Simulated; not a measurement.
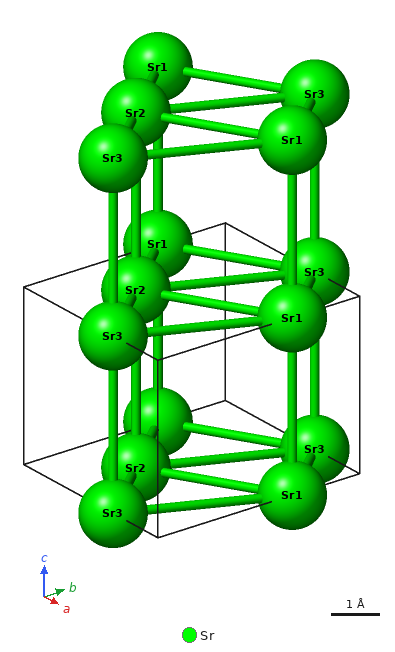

The starting point is a symmetric starting cell of Sr. The picture is a ball-and-stick view of the cell of the calculation, repeated 1 × 1 × 2 with one cell outlined, seen slightly off an axis.

Computed with an electronic-structure code, DFT LDA, scalar-relativistic, plane waves, PAW. Settings: plane-wave cutoff 420 eV; k-point mesh 9 × 9 × 12; occupations gaussian; smearing width 0.1 eV; no spin polarisation.

The variant: The cell is strained by +0.5 % along c and +3.5 % across it (volume +7.5 %) and atoms are displaced by 0.16 Å relative to the cell: Sr3 0.16 Å along −a. No relaxation follows. The starting cell wasn't computed here and needn't be at equilibrium, so the pressure needn't be due to the change alone.

What is the effect?

Answer. The pressure is −1.5 GPa (not all of it need come from the change, since the unchanged cell can be under pressure at this level too). The principal stresses (compression positive) are −0.8 GPa along c and −1.9 GPa across it. The largest forces, 0.18 eV/Å, act on Sr1, Sr2 and Sr3; on Sr3 it points along +a. The forces point straight back along the displacements (cosine −1.00). Some distances before and after: Sr–Sr 4.090 → 4.501 Å, Sr–Sr 3.817 → 3.834 Å, Sr–Sr 4.074 → 4.088 Å. The space group stays P-62m (No. 189).

Drawn alike, the variant:

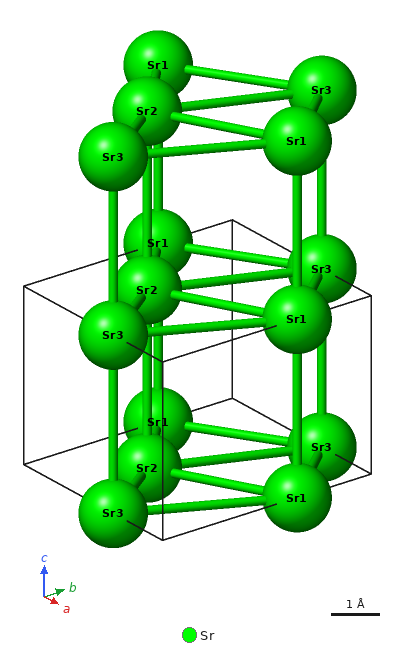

Cost: the LDA single point behind this (3 atoms in its input) took 53 s of wall time on one thread (processor not recorded). The program was a development build.
